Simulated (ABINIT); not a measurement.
# InPd (Pm-3m) in ABINIT: reference runs

How does InPd come out in PBE? The cell is run as given and disturbed.

Everything below comes from runs of ABINIT 10.8.3 (patched build). Logs are shortened: lines on timing, memory, paths and dates and some standing lists are left out, and cuts for length are marked. The log counts tension as positive stress, the text compression.

### 1 The structure

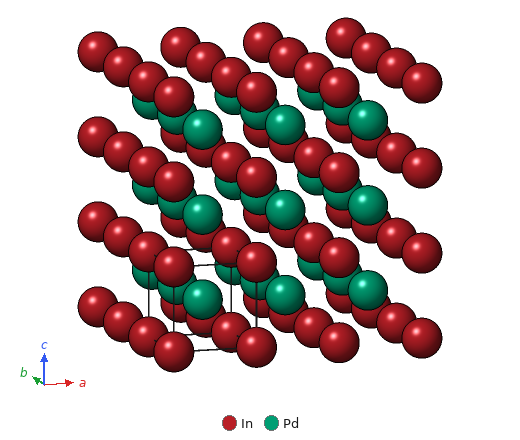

The structure, seen slightly off an axis (indium red, palladium teal).

The cell comes from a database or a generator and needn't be the stable form of this composition.

### 2 Single point, PBE

Input file run.abi:

```
pp_dirpath "./"
pseudos "In.GGA_PBE-JTH.xml, Pd.GGA_PBE-JTH.xml"

structure "poscar:POSCAR"
natom 2

ecut 598.650497 eV
pawecutdg 44.0

kptopt 1
ngkpt 8 8 8
nshiftk 1
shiftk 0.0 0.0 0.0

ixc 11

nband 20
occopt 3
tsmear 0.05 eV

nstep 100
tolvrs 1.0e-9

iomode 3
prtwf 0
prtden 0
prteig 0
prtebands 0
enunit 2
```

Input file POSCAR:

```
InPd
1.0
    3.2718847800      0.0000000000      0.0000000000
    0.0000000000      3.2718847800      0.0000000000
    0.0000000000      0.0000000000      3.2718847800
In Pd
1 1
Direct
    0.0000000000      0.0000000000      0.0000000000  In
    0.5000000000      0.5000000000      0.5000000000  Pd
```

Potentials or basis: JTH PAW PBE v2.0.

On the command line:

```
$ abinit run.abi > log 2>&1
```

run.abo:

```text
.Version 10.8.3 of ABINIT
 Symmetries : space group Pm -3 m (#221); Bravais cP (primitive cubic)
================================================================================
 Values of the parameters that define the memory need of the present run
     intxc =       0    ionmov =       0      iscf =      17    lmnmax =      18
     lnmax =       6     mgfft =      30  mpssoang =       3    mqgrid =    3001
     natom =       2  nloc_mem =       2    nspden =       1   nspinor =       1
    nsppol =       1      nsym =      48    n1xccc =       1    ntypat =       2
    occopt =       3   xclevel =       2
       mpw =        1189          nfft =       27000          nkpt =          35
 PAW method is used; the additional fine FFT grid is defined by:
   mgfftf=        40    nfftf =     64000
================================================================================
================================================================================

--------------------------------------------------------------------------------
------------- Echo of variables that govern the present computation ------------
--------------------------------------------------------------------------------
 -outvars: echo values of preprocessed input variables --------
            acell      1.0000000000E+00  1.0000000000E+00  1.0000000000E+00 Bohr
              amu      1.14820000E+02  1.06420000E+02
             ecut      2.20000000E+01 Hartree
           enunit           2
              ixc          11
         kptrlatt        8    0    0      0    8    0      0    0    8
          kptrlen      4.94637292E+01
            natom           2
            nband          20
            ngfft          30      30      30
          ngfftdg          40      40      40
             nkpt          35
            nstep         100
             nsym          48
           ntypat           2
           occopt           3
        pawecutdg      4.40000000E+01 Hartree
         pawxcdev           0
           prtden           0
        prtebands           0
           prteig           0
            prtwf           0
            rprim      6.1829661497E+00  0.0000000000E+00  0.0000000000E+00
                       0.0000000000E+00  6.1829661497E+00  0.0000000000E+00
                       0.0000000000E+00  0.0000000000E+00  6.1829661497E+00
          spgroup         221
           tolvrs      1.00000000E-09
           tsmear      1.83746611E-03 Hartree
            typat      1  2
           useylm           1
           xangst      0.0000000000E+00  0.0000000000E+00  0.0000000000E+00
                       1.6359423900E+00  1.6359423900E+00  1.6359423900E+00
            xcart      0.0000000000E+00  0.0000000000E+00  0.0000000000E+00
                       3.0914830749E+00  3.0914830749E+00  3.0914830749E+00
             xred      0.0000000000E+00  0.0000000000E+00  0.0000000000E+00
                       5.0000000000E-01  5.0000000000E-01  5.0000000000E-01
            znucl       49.00000   46.00000

================================================================================

 chkinp: Checking input parameters for consistency.

================================================================================
== DATASET  1 ==================================================================

--- !DatasetInfo
iteration_state: {dtset: 1, }
dimensions: {natom: 2, nkpt: 35, mband: 20, nsppol: 1, nspinor: 1, nspden: 1, mpw: 1189, }
cutoff_energies: {ecut:  22.0, pawecutdg:  44.0, }
electrons: {nelect:   3.10000000E+01, charge:   0.00000000E+00, occopt:   3.00000000E+00, tsmear:   1.83746611E-03, }
meta: {optdriver: 0, ionmov: 0, optcell: 0, iscf: 17, paral_kgb: 0, }
...

 Exchange-correlation functional for the present dataset will be:
  GGA: Perdew-Burke-Ernzerhof functional - ixc=11
  J.P.Perdew, K.Burke, M.Ernzerhof, PRL 77, 3865 (1996)

 Real(R)+Recip(G) space primitive vectors, cartesian coordinates (Bohr,Bohr^-1):
 R(1)=  6.1829661  0.0000000  0.0000000  G(1)=  0.1617347  0.0000000  0.0000000
 R(2)=  0.0000000  6.1829661  0.0000000  G(2)=  0.0000000  0.1617347  0.0000000
 R(3)=  0.0000000  0.0000000  6.1829661  G(3)=  0.0000000  0.0000000  0.1617347
 Unit cell volume ucvol=  2.3636905E+02 bohr^3
 Angles (23,13,12)=  9.00000000E+01  9.00000000E+01  9.00000000E+01 degrees

 Coarse grid specifications (used for wave-functions):

 getcut: wavevector=  0.0000  0.0000  0.0000  ngfft=  30  30  30
         ecut(hartree)=     22.000   => boxcut(ratio)=   2.29799

 getcut : COMMENT -
  Note that boxcut > 2.2 ; recall that boxcut=Gcut(box)/Gcut(sphere) = 2
  is sufficient for exact treatment of convolution.
  Such a large boxcut is a waste : you could raise ecut
  e.g. ecut=   29.044141 Hartrees makes boxcut=2

 Fine grid specifications (used for densities):

[... 79 lines left out ...]
- [  0.0000000,   6.1829661,   0.0000000, ]
- [  0.0000000,   0.0000000,   6.1829661, ]
lattice_lengths: [   6.18297,    6.18297,    6.18297, ]
lattice_angles: [ 90.000,  90.000,  90.000, ] # degrees, (23, 13, 12)
lattice_volume:   2.3636905E+02
convergence: {deltae: -1.808E-11, res2:  2.542E-10, residm:  3.311E-05, diffor: null, }
etotal    :  -1.86893887E+02
entropy   :   0.00000000E+00
fermie    :   3.67698617E-01
cartesian_stress_tensor: # hartree/bohr^3
- [ -1.20276800E-04,   0.00000000E+00,   0.00000000E+00, ]
- [  0.00000000E+00,  -1.20276800E-04,   0.00000000E+00, ]
- [  0.00000000E+00,   0.00000000E+00,  -1.20276800E-04, ]
pressure_GPa:   3.5387E+00
xred      :
- [  0.0000E+00,   0.0000E+00,   0.0000E+00, In]
- [  5.0000E-01,   5.0000E-01,   5.0000E-01, Pd]
cartesian_forces: # hartree/bohr
- [ -0.00000000E+00,  -0.00000000E+00,  -0.00000000E+00, ]
- [ -0.00000000E+00,  -0.00000000E+00,  -0.00000000E+00, ]
force_length_stats: {min:   0.00000000E+00, max:   0.00000000E+00, mean:   0.00000000E+00, }
...

 Integrated electronic density in atomic spheres:
 ------------------------------------------------
 Atom  Sphere_radius  Integrated_density
    1        2.50645         11.20976993
    2        2.51165         16.93899826

================================================================================

 ----iterations are completed or convergence reached----

 Mean square residual over all n,k,spin=   65.075E-09; max=  33.107E-06
 reduced coordinates (array xred) for    2 atoms
       0.000000000000      0.000000000000      0.000000000000
       0.500000000000      0.500000000000      0.500000000000
 rms dE/dt=  0.0000E+00; max dE/dt=  0.0000E+00; dE/dt below (all hartree)
    1       0.000000000000      0.000000000000      0.000000000000
    2       0.000000000000      0.000000000000      0.000000000000

 cartesian coordinates (angstrom) at end:
    1      0.00000000000000     0.00000000000000     0.00000000000000
    2      1.63594239000000     1.63594239000000     1.63594239000000

 cartesian forces (hartree/bohr) at end:
    1     -0.00000000000000    -0.00000000000000    -0.00000000000000
    2     -0.00000000000000    -0.00000000000000    -0.00000000000000
 frms,max,avg= 0.0000000E+00 0.0000000E+00   0.000E+00  0.000E+00  0.000E+00 h/b

 cartesian forces (eV/Angstrom) at end:
    1     -0.00000000000000    -0.00000000000000    -0.00000000000000
    2     -0.00000000000000    -0.00000000000000    -0.00000000000000
 frms,max,avg= 0.0000000E+00 0.0000000E+00   0.000E+00  0.000E+00  0.000E+00 e/A
 length scales=  1.000000000000  1.000000000000  1.000000000000 bohr
              =  0.529177210544  0.529177210544  0.529177210544 angstroms
 Fermi (or HOMO) energy (hartree) =   0.36770   Average Vxc (hartree)=  -0.43937
 Eigenvalues (hartree) for nkpt=  35  k points:
 kpt#   1, nband= 20, wtk=  0.00195, kpt=  0.0000  0.0000  0.0000 (reduced coord)
  -2.73644   -1.47771   -1.47771   -1.47771   -0.17971   -0.17971   -0.16470   -0.16470
  -0.16470    0.00014    0.23039    0.23039    0.28705    0.28705    0.28705    0.52605
   0.52605    0.52605    0.71508    0.75933
      occupation numbers for kpt#   1
   2.00000    2.00000    2.00000    2.00000    2.00000    2.00000    2.00000    2.00000
   2.00000    2.00000    2.00000    2.00000    2.00000    2.00000    2.00000    0.00000
   0.00000    0.00000    0.00000    0.00000
 prteigrs : prtvol=0 or 1, do not print more k-points.

 Fermi (or HOMO) energy (eV) =  10.00559   Average Vxc (eV)= -11.95589
 Eigenvalues (   eV  ) for nkpt=  35  k points:
 kpt#   1, nband= 20, wtk=  0.00195, kpt=  0.0000  0.0000  0.0000 (reduced coord)
 -74.46244  -40.21061  -40.21061  -40.21061   -4.89022   -4.89022   -4.48177   -4.48177
  -4.48177    0.00375    6.26914    6.26914    7.81099    7.81099    7.81099   14.31462
  14.31462   14.31462   19.45839   20.66256
 prteigrs : prtvol=0 or 1, do not print more k-points.

--- !EnergyTerms
iteration_state     : {dtset: 1, }
comment             : Components of total free energy in Hartree
kinetic             :  2.71670494067674E+01
hartree             :  3.41159989873693E+01
xc                  : -1.18340352561222E+01
Ewald energy        : -1.43466230316954E+02
psp_core            :  9.33577891215707E+00
local_psp           : -1.03633709710303E+02
PAW spherical_terms :  1.42165227720769E+00
internal            : -1.86893495699878E+02
'-kT*entropy'       : -3.73757340765592E-04
total_energy        : -1.86893869457218E+02
total_energy_eV     : -5.08564126880632E+03
...

--- !EnergyTermsDC
iteration_state     : {dtset: 1, }
comment             : '"Double-counting" decomposition of free energy'
band_energy         : -1.29092538444664E+01
Ewald energy        : -1.43466230316954E+02
psp_core            :  9.33577891215707E+00
xc_dc               : -3.62998792900669E+01
PAW spherical_terms : -3.55392894937238E+00
internal            : -1.86893513488703E+02
'-kT*entropy'       : -3.73757340765592E-04
total_energy_dc     : -1.86893887246044E+02
total_energy_dc_eV  : -5.08564175286491E+03
...

--- !EnergyTermsWithPAWCore
iteration_state     : {dtset: 1, }
comment             : 'Components of total free energy, including PAW core contributions'
Total energy        : -1.09277846704612E+04
Total energy DC     : -1.09277846882501E+04
Total energy (eV)   : -2.97360169480831E+05
Total energy DC (eV): -2.97360169964890E+05
...

 Cartesian components of stress tensor (hartree/bohr^3)
  sigma(1 1)= -1.20276800E-04  sigma(3 2)=  0.00000000E+00
  sigma(2 2)= -1.20276800E-04  sigma(3 1)=  0.00000000E+00
  sigma(3 3)= -1.20276800E-04  sigma(2 1)=  0.00000000E+00

-Cartesian components of stress tensor (GPa)         [Pressure=  3.5387E+00 GPa]
- sigma(1 1)= -3.53866562E+00  sigma(3 2)=  0.00000000E+00
- sigma(2 2)= -3.53866562E+00  sigma(3 1)=  0.00000000E+00
- sigma(3 3)= -3.53866562E+00  sigma(2 1)=  0.00000000E+00

== END DATASET(S) ==============================================================
================================================================================

 -outvars: echo values of variables after computation  --------
            acell      1.0000000000E+00  1.0000000000E+00  1.0000000000E+00 Bohr
           etotal     -1.8689388725E+02
            fcart     -0.0000000000E+00 -0.0000000000E+00 -0.0000000000E+00
                      -0.0000000000E+00 -0.0000000000E+00 -0.0000000000E+00
            rprim      6.1829661497E+00  0.0000000000E+00  0.0000000000E+00
                       0.0000000000E+00  6.1829661497E+00  0.0000000000E+00
                       0.0000000000E+00  0.0000000000E+00  6.1829661497E+00
           strten     -1.2027679965E-04 -1.2027679965E-04 -1.2027679965E-04
                       0.0000000000E+00  0.0000000000E+00  0.0000000000E+00
           xangst      0.0000000000E+00  0.0000000000E+00  0.0000000000E+00
                       1.6359423900E+00  1.6359423900E+00  1.6359423900E+00
             xred      0.0000000000E+00  0.0000000000E+00  0.0000000000E+00
                       5.0000000000E-01  5.0000000000E-01  5.0000000000E-01
 Calculation completed.
```

It took 62 s on 1 thread of Intel Xeon Platinum 8488C (Sapphire Rapids), shared host; peak memory 0.13 GiB.

What came out:

| Property | Result |
| --- | --- |
| Free energy | -5085.6418 eV |
| Pressure | 3.5 GPa |
| Band gap on the k mesh | none (metal or under the smearing width) |
| Valence electrons inside the program's atomic spheres | In 11.21; Pd 16.94 |

### 3 Single point, PBE

Input file run.py:

```python
import json, os
import numpy as np
from ase.units import GPa
from ase.calculators.abinit import Abinit, AbinitProfile
from ase.io import read

atoms = read('InPd.xyz')

profile = AbinitProfile(command='abinit', pp_paths=[os.path.abspath('pseudos')])
params = dict(
    pps='pawxml', xc='PBE',
    ecut=598.6505,
    pawecutdg=1197.301,
    kptopt=1,
    ngkpt=[8, 8, 8],
    nshiftk=1,
    shiftk=[0.0, 0.0, 0.0],
    ixc=11,
    nband=20,
    occopt=3,
    tsmear=0.05,
    nstep=100,
    tolvrs=1e-09,
    prtwf=0,
    prtden=0,
)

atoms.calc = Abinit(profile=profile, directory='run', **params)
energy = atoms.get_potential_energy()
forces = atoms.get_forces()
stress = atoms.get_stress()
print(f'energy {energy:.6f} eV')
print('forces (eV/A)')
print(np.round(forces, 5))
print('stress (GPa, Voigt, tension positive)', np.round(stress / GPa, 4))
json.dump(dict(energy=energy, forces=forces.tolist(), stress=stress.tolist(), cell=atoms.cell.tolist(), frac=atoms.get_scaled_positions(wrap=False).tolist()), open('results.json', 'w'))
```

Input file InPd.xyz:

```xyz
2
Lattice="3.2718847800 0.0000000000 0.0000000000 0.0000000000 3.2718847800 0.0000000000 0.0000000000 0.0000000000 3.2718847800" Properties=species:S:1:pos:R:3 pbc="T T T"
In     0.0000000000      0.0000000000      0.0000000000
Pd     1.6359423900      1.6359423900      1.6359423900
```

Potentials or basis: JTH PAW PBE v2.0.

On the command line:

```
$ python run.py
```

Standard output:

```text
energy -5085.641896 eV
forces (eV/A)
[[-0. -0. -0.]
 [-0. -0. -0.]]
stress (GPa, Voigt, tension positive) [-3.5387 -3.5387 -3.5387  0.      0.      0.    ]
```

abinit.in:

```text
ecut 598.6505 eV
ixc 11
kptopt 1
natom 2
nband 20
ngkpt
8 8 8
nshiftk 1
nsppol 1
nstep 100
occopt 3
pawecutdg 1197.301 eV
prtden 0
prtwf 0
shiftk
0.0 0.0 0.0
tolvrs 1e-09
tsmear 0.05 eV
#Definition of the unit cell
acell
1.00000000000000 1.00000000000000 1.00000000000000 Angstrom
rprim
3.27188478000000 0.00000000000000 0.00000000000000
0.00000000000000 3.27188478000000 0.00000000000000
0.00000000000000 0.00000000000000 3.27188478000000
chkprim 0 # Allow non-primitive cells
#Definition of the atom types
ntypat 2
znucl 46 49
#Enumerate different atomic species
typat
 2 1
pseudos "./pseudos/Pd.GGA_PBE-JTH.xml,
./pseudos/In.GGA_PBE-JTH.xml"
#Definition of the atoms
xcart
0.00000000000000 0.00000000000000 0.00000000000000
3.09148307474711 3.09148307474711 3.09148307474711
chkexit 1 # abinit.exit file in the running directory terminates after the current SCF
```

abinit.abo:

```text
.Version 10.8.3 of ABINIT
 Symmetries : space group Pm -3 m (#221); Bravais cP (primitive cubic)
================================================================================
 Values of the parameters that define the memory need of the present run
     intxc =       0    ionmov =       0      iscf =      17    lmnmax =      18
     lnmax =       6     mgfft =      30  mpssoang =       3    mqgrid =    3001
[... 299 lines left out ...]
           strten     -1.2027904276E-04 -1.2027904276E-04 -1.2027904276E-04
                       0.0000000000E+00  0.0000000000E+00  0.0000000000E+00
           xangst      0.0000000000E+00  0.0000000000E+00  0.0000000000E+00
                       1.6359423900E+00  1.6359423900E+00  1.6359423900E+00
             xred      0.0000000000E+00  0.0000000000E+00  0.0000000000E+00
                       5.0000000000E-01  5.0000000000E-01  5.0000000000E-01
 Calculation completed.
```

Run time: 68 s. Hardware: 1 thread of Intel Xeon Platinum 8488C (Sapphire Rapids), shared host; peak memory 0.13 GiB.

Results:

```yaml
Free_energy: -5085.6418 eV
Pressure: 3.5 GPa
Band_gap_on_the_k_mesh: none (metal or under the smearing width)
Valence_electrons_inside_the_program's_atomic_spheres: In 11.21; Pd 16.94
```

Levels at points of the mesh, in eV from the Fermi level:
```csv
k point,band 13,band 14,band 15,band 16,band 17,band 18,band 19,band 20
"(0.00, 0.00, 0.00)",-2.19,-2.19,-2.19,4.31,4.31,4.31,9.45,10.66
"(0.50, 0.00, 0.00)",-3.18,-3.18,-2.27,-1.04,9.61,9.61,9.97,10.83
"(0.50, 0.50, 0.00)",-2.60,-2.22,-2.22,-1.62,1.52,2.56,9.53,11.44
"(0.50, 0.50, 0.50)",-1.58,-1.58,-0.01,3.92,3.92,3.92,4.46,4.46
```

[end of part 1 of 2]
